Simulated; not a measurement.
**Geometry relaxation of Al3P3HC (part 3 of 4)**

Continued. System: Al3P3HC (slab, 8 atoms in the cell). Method: DFT r2SCAN, scalar-relativistic, plane waves, PAW, spin-polarised; cutoff 500 eV, 9×9×1 k-mesh, Gaussian smearing of 0.05 eV, collinear spins. The structure derives from an entry of the Crystallography Open Database. The input holds or restrains some coordinates. Forces given for the steps count only the free coordinates. It belongs to a series of runs on one base structure; here: CH put at a top Al site.

Geometry of the input (Å; fractional positions):
```
3.8739  0.0000  0.0000
-1.9369  3.3549  0.0000
0.0000  0.0000  27.2168
P  0.0000  0.0000  0.3123
Al 0.3333  0.6667  0.3414
P  0.3333  0.6667  0.4285
Al 0.6667  0.3333  0.4535
P  0.6667  0.3333  0.5457
Al 0.0000  0.0000  0.5669
C  0.0000  0.0000  0.6397
H  0.0000  0.0000  0.6801
```

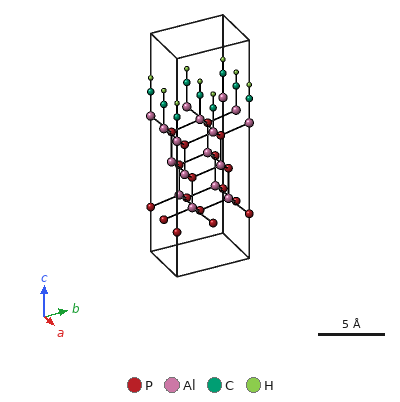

Figure 1. The geometry at step 4 of the log (ball-and-stick view of the 2 × 2 repeat of the cell, with the vacuum cut short, seen slightly off an axis).

The program's output, continued:
```
SCF iter   1: F=—  HF=-4165.283780 eV  |F-HF|=—  |Δ(HF+E_count)|=         —  Δρ=6.20e-3 (↑4.88e-3 ↓6.20e-3)  dr2=3.50e-1  dr2_τ=3.12e-2  dr2_m=5.10e-2  M=1.000 μB ∫|m|=2.880 μB  β_m=1.20  ethr=1.20e-3  p=0.043 e·Å  D=2.18e-2 V/Å  ΔV_dip=-0.59 eV  dr2_dipole=1.24e-1  V_vac-E_F(+/−)=4.91/5.50 eV  ⟨swp⟩=1.2  Hψ=3115  notcnv=0  defer=45
efield: sawtooth ramp at fractional position 0.9762 (handed on by an earlier solve), width 0.0400; the density the first Hamiltonian is built on has a dipole p = 0.043 e·Å; the dipole correction subtracts the counter field D = 2.18e-2 V/Å, which shifts the + side's vacuum level by -0.59 eV against the − side's; the planar-averaged density in the ramp window peaks in size at 7.6e-8 e/Å³
preconditioner: auto → LDOS  [metal: Δε(μ)=0.019 eV  Ē_g=9.087 eV  σ=0.050 eV  W_gap=0.21  n_scr=14 (ndim 8)  ℏωp=10.6 eV  f_vac=0.526  D(μ)=2.21/eV (n_scr^D=8)]
spin=Collinear: LDOS preconditioning applied to the charge; magnetization (m = ρ↑ − ρ↓) channel mixes plain (no charge-response kernel on spin).
SCF iter   2: F=—  HF=-4165.415408 eV  |F-HF|=—  |Δ(HF+E_count)|=   1.32e-1  Δρ=3.54e-3 (↑3.54e-3 ↓3.34e-3)  dr2=7.65e-1  dr2_τ=1.11e-3  dr2_m=2.39e-3  M=1.000 μB ∫|m|=3.020 μB  β_m=1.20  ethr=1.20e-3  p=0.040 e·Å  D=2.04e-2 V/Å  ΔV_dip=-0.56 eV  dr2_dipole=3.91e-1  V_vac-E_F(+/−)=4.93/5.48 eV  ⟨swp⟩=2.6  Hψ=986  notcnv=0  defer=45  κ⁻¹=1.0e0(r=1)
preconditioner: auto → none  [insulator: Δε(μ)=0.095 eV  Ē_g=9.131 eV  σ=0.050 eV  W_gap=0.80  n_scr=14 (ndim 8)  ℏωp=10.6 eV  f_vac=0.527  D(μ)=0.21/eV (n_scr^D=2)  ε∞_Penn≈2.4]
SCF iter   3: F=—  HF=-4166.035647 eV  |F-HF|=—  |Δ(HF+E_count)|=   6.20e-1  Δρ=1.91e-2 (↑1.91e-2 ↓3.53e-3)  dr2=2.32e1  dr2_τ=4.55e-2  dr2_m=3.11e-1  M=1.000 μB ∫|m|=1.566 μB  β_m=1.20  ethr=1.20e-3  p=-0.088 e·Å  D=-4.51e-2 V/Å  ΔV_dip=1.23 eV  dr2_dipole=1.26e1  V_vac-E_F(+/−)=5.61/4.39 eV  ⟨swp⟩=4.0  Hψ=1144  notcnv=0  defer=52  κ⁻¹=2.0e-3(r=2)
SCF iter   4: F=—  HF=-4165.399680 eV  |F-HF|=—  |Δ(HF+E_count)|=   6.36e-1  Δρ=1.84e-3 (↑1.84e-3 ↓1.79e-3)  dr2=1.25e-1  dr2_τ=3.87e-4  dr2_m=1.26e-3  M=1.000 μB ∫|m|=2.674 μB  β_m=1.20  ethr=1.20e-3  p=0.014 e·Å  D=7.04e-3 V/Å  ΔV_dip=-0.19 eV  dr2_dipole=5.65e-2  V_vac-E_F(+/−)=5.03/5.22 eV  ⟨swp⟩=2.8  Hψ=1023  notcnv=0  defer=73  κ⁻¹=3.8e-4(r=3)
SCF iter   5: F=—  HF=-4165.399201 eV  |F-HF|=—  |Δ(HF+E_count)|=   4.79e-4  Δρ=1.20e-3 (↑1.20e-3 ↓1.10e-3)  dr2=1.42e-2  dr2_τ=1.29e-4  dr2_m=1.77e-4  M=1.000 μB ∫|m|=2.755 μB  β_m=1.20  ethr=4.30e-4  p=0.024 e·Å  D=1.21e-2 V/Å  ΔV_dip=-0.33 eV  dr2_dipole=1.34e-4  V_vac-E_F(+/−)=5.01/5.34 eV  ⟨swp⟩=2.4  Hψ=735  notcnv=0  defer=69  κ⁻¹=1.4e-4(r=4)
SCF iter   6: F=—  HF=-4165.400627 eV  |F-HF|=—  |Δ(HF+E_count)|=   1.43e-3  Δρ=4.60e-4 (↑4.60e-4 ↓3.60e-4)  dr2=2.72e-3  dr2_τ=1.27e-5  dr2_m=3.51e-5  M=1.000 μB ∫|m|=2.749 μB  β_m=1.20  ethr=4.89e-5  p=0.027 e·Å  D=1.38e-2 V/Å  ΔV_dip=-0.38 eV  dr2_dipole=3.72e-6  V_vac-E_F(+/−)=4.95/5.32 eV  ⟨swp⟩=2.0  Hψ=891  notcnv=0  defer=69  κ⁻¹=1.2e-5(r=5)
SCF iter   7: F=—  HF=-4165.401017 eV  |F-HF|=—  |Δ(HF+E_count)|=   3.90e-4  Δρ=1.53e-4 (↑1.53e-4 ↓1.21e-4)  dr2=3.52e-4  dr2_τ=3.06e-6  dr2_m=1.41e-5  M=1.000 μB ∫|m|=2.748 μB  β_m=1.20  ethr=9.39e-6  p=0.030 e·Å  D=1.54e-2 V/Å  ΔV_dip=-0.42 eV  dr2_dipole=3.40e-5  V_vac-E_F(+/−)=4.88/5.30 eV  ⟨swp⟩=2.0  Hψ=831  notcnv=0  defer=69  κ⁻¹=4.4e-6(r=6)
SCF iter   8: F=—  HF=-4165.401107 eV  |F-HF|=—  |Δ(HF+E_count)|=   8.94e-5  Δρ=8.21e-5 (↑8.21e-5 ↓4.96e-5)  dr2=3.03e-4  dr2_τ=8.57e-7  dr2_m=4.96e-6  M=1.000 μB ∫|m|=2.754 μB  β_m=1.20  ethr=1.21e-6  p=0.031 e·Å  D=1.59e-2 V/Å  ΔV_dip=-0.43 eV  dr2_dipole=1.28e-4  V_vac-E_F(+/−)=4.87/5.31 eV  ⟨swp⟩=2.2  Hψ=816  notcnv=0  defer=69  κ⁻¹=4.2e-7(r=7)
SCF iter   9: F=—  HF=-4165.401125 eV  |F-HF|=—  |Δ(HF+E_count)|=   1.82e-5  Δρ=6.92e-5 (↑6.92e-5 ↓2.60e-5)  dr2=2.38e-4  dr2_τ=5.13e-7  dr2_m=2.75e-6  M=1.000 μB ∫|m|=2.745 μB  β_m=1.20  ethr=1.05e-6  p=0.031 e·Å  D=1.59e-2 V/Å  ΔV_dip=-0.43 eV  dr2_dipole=1.31e-4  V_vac-E_F(+/−)=4.87/5.30 eV  ⟨swp⟩=1.1  Hψ=493  notcnv=0  defer=69  κ⁻¹=5.3e-8(r=8)
SCF iter  10: F=-4165.401031 eV  HF=-4165.401131 eV  |F-HF|=9.97e-5  |Δ(HF+E_count)|=   5.58e-6  Δρ=2.96e-5 (↑2.96e-5 ↓1.03e-5)  dr2=7.03e-5  dr2_τ=8.48e-8  dr2_m=7.67e-7  M=1.000 μB ∫|m|=2.752 μB  ethr=3.45e-7  p=0.032 e·Å  D=1.63e-2 V/Å  ΔV_dip=-0.44 eV  dr2_dipole=3.52e-5  V_vac-E_F(+/−)=4.86/5.31 eV  ⟨swp⟩=20.8  Hψ=5886  notcnv=0
SCF 2 converged in 10 iterations: F = -4165.401031 eV  dr2 = 7.03e-5
[... from here on the iterations of each SCF are left out, up to the last one ...]
relax step   2: F+E_penalty+E_count = -4165.40103086 eV  Δ(F+E_penalty+E_count) = -2.580e-1 eV  max|allowed force component| = 8.378e-1 eV/Å  Δτ_max = 0.1569 Å  (10 SCF iters, dr2 threshold 1.00e-4 eV, accepted)
[... from here on the SCF iterations and repeated set-up lines of each step are left out, up to the last step ...]
SCF 3 converged in 8 iterations: F = -4165.423448 eV  dr2 = 9.88e-6
relax step   3: F+E_penalty+E_count = -4165.42344819 eV  Δ(F+E_penalty+E_count) = -2.242e-2 eV  max|allowed force component| = 6.956e-1 eV/Å  Δτ_max = 0.0532 Å  (8 SCF iters, dr2 threshold 4.39e-5 eV, accepted)
SCF 4 converged in 9 iterations: F = -4165.428482 eV  dr2 = 2.39e-5
relax step   4: F+E_penalty+E_count = -4165.42848205 eV  Δ(F+E_penalty+E_count) = -5.034e-3 eV  max|allowed force component| = 4.333e-2 eV/Å  Δτ_max = 0.0241 Å  (9 SCF iters, dr2 threshold 9.98e-5 eV, accepted)
SCF 5 converged in 11 iterations: F = -4165.428514 eV  dr2 = 7.78e-9
relax step   5: F+E_penalty+E_count = -4165.42851394 eV  Δ(F+E_penalty+E_count) = -3.189e-5 eV  max|allowed force component| = 4.287e-2 eV/Å  Δτ_max = 0.0000 Å  (11 SCF iters, accepted)
efield: sawtooth ramp at fractional position 0.9762 (handed on by an earlier solve), width 0.0400; the density the first Hamiltonian is built on has a dipole p = 0.029 e·Å; the dipole correction subtracts the counter field D = 1.48e-2 V/Å, which shifts the + side's vacuum level by -0.40 eV against the − side's; the planar-averaged density in the ramp window peaks in size at 2.7e-7 e/Å³
preconditioner: auto → LDOS  [metal: Δε(μ)=0.030 eV  Ē_g=9.134 eV  σ=0.050 eV  W_gap=0.31  n_scr=14 (ndim 8)  ℏωp=10.6 eV  f_vac=0.529  D(μ)=3.38/eV (n_scr^D=10)]
spin=Collinear: LDOS preconditioning applied to the charge; magnetization (m = ρ↑ − ρ↓) channel mixes plain (no charge-response kernel on spin).
SCF 6 converged in 12 iterations: F = -4165.428601 eV  dr2 = 4.40e-8
relax step   6: F+E_penalty+E_count = -4165.42860071 eV  Δ(F+E_penalty+E_count) = -8.677e-5 eV  max|allowed force component| = 7.875e-3 eV/Å  Δτ_max = 0.0059 Å  (12 SCF iters, accepted)
iter 1 solved again at ethr=1.64e-10 eV; its pass at ethr=3.10e-3 eV (dr2=4.76e-8 eV) is discarded
SCF iter   1: F=—  HF=-4165.428601 eV  |F-HF|=—  |Δ(HF+E_count)|=         —  Δρ=8.71e-7 (↑8.71e-7 ↓5.17e-7)  dr2=4.40e-8  dr2_τ=8.73e-11  dr2_m=5.54e-10  M=1.000 μB ∫|m|=2.791 μB  β_m=1.20  ethr=1.64e-10  p=0.029 e·Å  D=1.47e-2 V/Å  ΔV_dip=-0.40 eV  dr2_dipole=1.93e-8  V_vac-E_F(+/−)=4.86/5.26 eV  ⟨swp⟩=1.0  Hψ=2461  notcnv=0
efield: sawtooth ramp at fractional position 0.9762 (kept from the solve that this one continues, or follows in the run), width 0.0400; the density the first Hamiltonian is built on has a dipole p = 0.029 e·Å; the dipole correction subtracts the counter field D = 1.47e-2 V/Å, which shifts the + side's vacuum level by -0.40 eV against the − side's; the planar-averaged density in the ramp window peaks in size at 2.5e-7 e/Å³
preconditioner: auto → LDOS  [metal: Δε(μ)=0.031 eV  Ē_g=9.134 eV  σ=0.050 eV  W_gap=0.33  n_scr=14 (ndim 8)  ℏωp=10.6 eV  f_vac=0.529  D(μ)=3.41/eV (n_scr^D=10)]
spin=Collinear: LDOS preconditioning applied to the charge; magnetization (m = ρ↑ − ρ↓) channel mixes plain (no charge-response kernel on spin).
SCF iter   2: F=—  HF=-4165.428601 eV  |F-HF|=—  |Δ(HF+E_count)|=   7.40e-9  Δρ=1.13e-6 (↑1.13e-6 ↓5.32e-7)  dr2=1.40e-7  dr2_τ=6.58e-11  dr2_m=3.40e-10  M=1.000 μB ∫|m|=2.791 μB  β_m=1.20  ethr=1.52e-10  p=0.029 e·Å  D=1.47e-2 V/Å  ΔV_dip=-0.40 eV  dr2_dipole=7.16e-8  V_vac-E_F(+/−)=4.86/5.26 eV  ⟨swp⟩=9.6  Hψ=3680  notcnv=0  κ⁻¹=1.0e0(r=1)
SCF iter   3: F=-4165.428601 eV  HF=-4165.428601 eV  |F-HF|=6.11e-8  |Δ(HF+E_count)|=  1.74e-10  Δρ=9.21e-7 (↑9.21e-7 ↓3.81e-7)  dr2=5.31e-8  dr2_τ=8.03e-11  dr2_m=4.52e-10  M=1.000 μB ∫|m|=2.791 μB  ethr=1.52e-10  p=0.029 e·Å  D=1.47e-2 V/Å  ΔV_dip=-0.40 eV  dr2_dipole=2.48e-8  V_vac-E_F(+/−)=4.86/5.26 eV  ⟨swp⟩=7.9  Hψ=3424  notcnv=0
SCF 7 converged in 3 iterations: F = -4165.428601 eV  dr2 = 5.31e-8
```

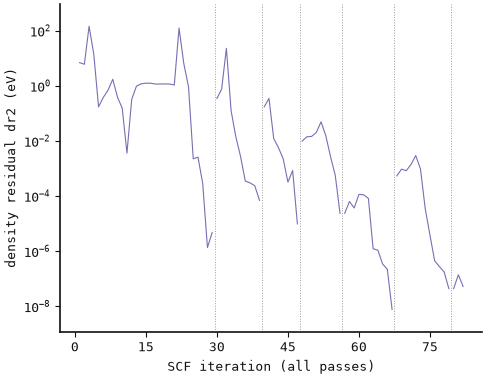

Figure 2. Convergence of the self-consistent field: density residual dr2 against the SCF iteration. Dotted lines part the SCF passes that the log prints in full.

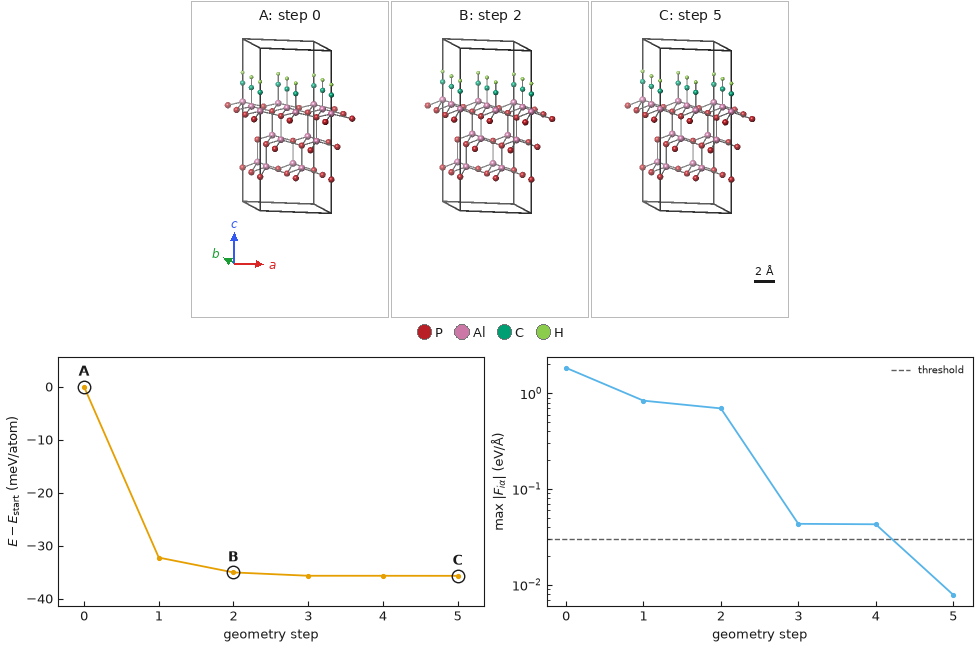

Figure 3. Frames of the restrained relaxation (ball-and-stick view of the 2 × 2 repeat of the cell, with the vacuum cut short, with bonded neighbours outside it, seen slightly off an axis) above the curves, on which the letters mark them (the first geometry is step 0 here and step 1 in the log).

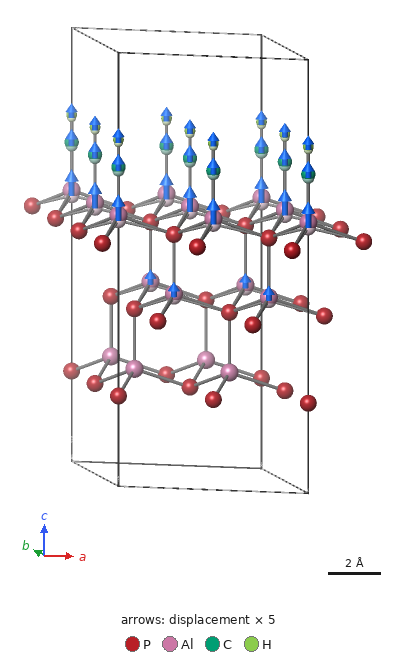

Figure 4. Start (faint) and end (solid) with the displacements as blue arrows, magnified 5 times (ball-and-stick view of the 2 × 2 repeat of the cell, with the vacuum cut short, with bonded neighbours outside it, seen slightly off an axis). The largest move is that of Al6, 0.21 Å. By element the largest moves are Al 0.21 Å, C 0.13 Å, H 0.12 Å, P 0.04 Å. The lattice vectors keep their values. Distances before and after: Al4–P5 2.507 → 2.348 Å, Al6–C7 1.980 → 1.903 Å, P5–Al6 2.310 → 2.385 Å, P3–Al4 2.338 → 2.376 Å. Among the angles that change: Al4–P5–Al6 104.5° → 110.3°, P5–Al6–C7 104.5° → 110.3°, Al6–P5–Al6 114.0° → 108.6°. After 5 geometry steps the energy has fallen by 35.7 meV per atom. Largest force component: 1.8 eV/Å at the start, 0.0079 eV/Å at the end. (Atoms are counted from 1 in the order of the input.)

```
WARN: The output density's exchange-correlation potential varies sharply where the density is thin. Do not read a vacuum level from v_tot or v_xc, or from such a field of the output density. On a cell that repeats whose density bears no net charge and no dipole along the vacuum's axis use v_es (v_loc + v_h of the components); under efield.dipole_correction with no amplitude use v_es + v_field, which holds any external_charges[].barrier, or the levels of the report's work_function block, which leave it out; under a non-zero efield.amplitude the vacuum is tilted and has no level; on a cell that repeats and bears such a dipole with no correction it is tilted too, and efield.dipole_correction with no amplitude gives each side of its ramp a level where efield: is served; in a cell that repeats whose density bears a net charge (total_charge, or a fill off its count) it is curved and has none; of a slab under crystal.periodic whose density bears no net charge use v_es, which has a level on each side, short of where the two are joined; of another it falls or rises all the way out and has none; of a slab beside external_charges read slab_vacuum_level instead, which it has where they leave it neutral. The grid or the basis barely resolves most such structure, and the values can differ between equally converged runs; as a rule a tighter scf.convergence.dr2_threshold does not remove it. Where the density itself ripples (under the LDA too) a higher basis.ecutwfc lessens it. The files hold the spikes' plane waves up to the density's cutoff. Files: v_tot_of_output_density and the like, and their columns of v_z.tsv (output.write_potential); v_xc_of_output_density and the like, and their columns of v_comp_z.tsv (output.write_potential_components). Measured: with its Gaussian average of σ = 0.25 Å subtracted twice, the exchange-correlation potential is over 0.1 eV at 17858 of the grid points where the equally averaged density (valence and model cores) is under 1e-3 e/Å³, and 19.0 eV at the most among them, at an averaged density of 2.3e-4 e/Å³. The input density's (outcome.potential() and, of a run that writes arrays, v_tot and v_xc) is over 0.1 eV, so measured, at 15239 points of its own thin density, 18.7 eV at the most. See output.write_potential in the manual, Limitations
SCF converged after 3 iterations
Stability not checked: this state was not tested for a lower state beside it, because the mixer in use, unlike msr1, does not test its closes by its own steps (another_mixer; see scf.mixing.algorithm and scf.lower_state_search)
Magnetization: 1.0000 μB (15.0000 up, 14.0000 down)
Absolute magnetization: 2.7965 μB (∫|ρ↑−ρ↓|, with the PAW one-centre terms)
Spin contamination: 0.8776 ħ² per cell (⟨S²⟩ above its minimum at these occupations)
Per-site moments (μB) at R_I (Å): [(-0.3119900586322377, 0.9785610862610857), (-0.0016674592576398346, 0.9785610854460024), (-0.07235086072776575, 0.9785610854460024), (0.0027205489193267247, 0.9683471590753736), (-0.000714729761445853, 0.9683471590753736), (-0.005563092677064177, 0.7849084448830483), (0.316687837026205, 0.446419808051601), (-0.016608177101397316, 0.446419808051601)]
Free energy (F): -4165.428601 eV
Harris-Foulkes:  -4165.428601 eV  (|F-HF|=6.11e-8)
Internal energy: -4165.424341 eV  (E = F + TS)
E sigma→0 (E₀):  -4165.426471 eV
Entropy (-TS):   -0.004260 eV (-0.533 meV/atom)
Fermi energy:    -1.224322 eV
Dipole field:    D = 0.014573 V/Å  (p = 0.028488 e·Å, saw-weighted, corrected)
Work function:   Φ+ = 4.8577 eV   Φ− = 5.2543 eV
Levels:          The Fermi level and band energies are counted from a zero that moves with the ramp; work functions are not
--- Per-component energies (eV) ---
  E_band       = -179.777320
  E_kinetic    = 378.678659
  E_local      = -9460.314304  (includes V_loc(G=0)·N_el)
  E_nonlocal   = 159.029053
  E_hartree    = 4565.092327
  E_xc         = -339.689584
  E_vxc        = -363.522625  (∫ρ·V_xc dr)
  E_paw        = -3248.152240  (= ΣΔE_a)
  E_vpaw       = -40.984939  (= ΣTr[D̂ρ^β])
  E_aug_tail   = -0.000478  (compensation charges beyond the density's cutoff)
  E_vtau       = 16.923805  (kinetic-family band-sum trace: ∫τ·v_τ [+ j·A + Jᵃ·Aᵃ] dr)
  E_efield     = 0.000208  (sawtooth field / dipole correction)
  E_vefield    = 0.230493  (∫n·V_field dr)
  E_ewald      = 3780.409644
  E_core_change = -0.477624  (= ΣΔE_core)
  E_smearing   = -0.004260  (= −TS)
  E_closure    = -0.000000  (closes the sum)
  Σ components = -4165.428601   (vs F -4165.428601, Δ=0.00e0)
```

Timing: the r2SCAN relaxation behind this (8 atoms in its input) took 4 min on 2 threads of Arm Neoverse V2, with a peak memory of 1.4 GiB. Command: `dft run input.yaml --threads 2 --pin off --max-ram 5120MiB --backend cpu --events-out ev --progress --plain --runs-dir out`. The host was shared with other jobs. The program was a development build.
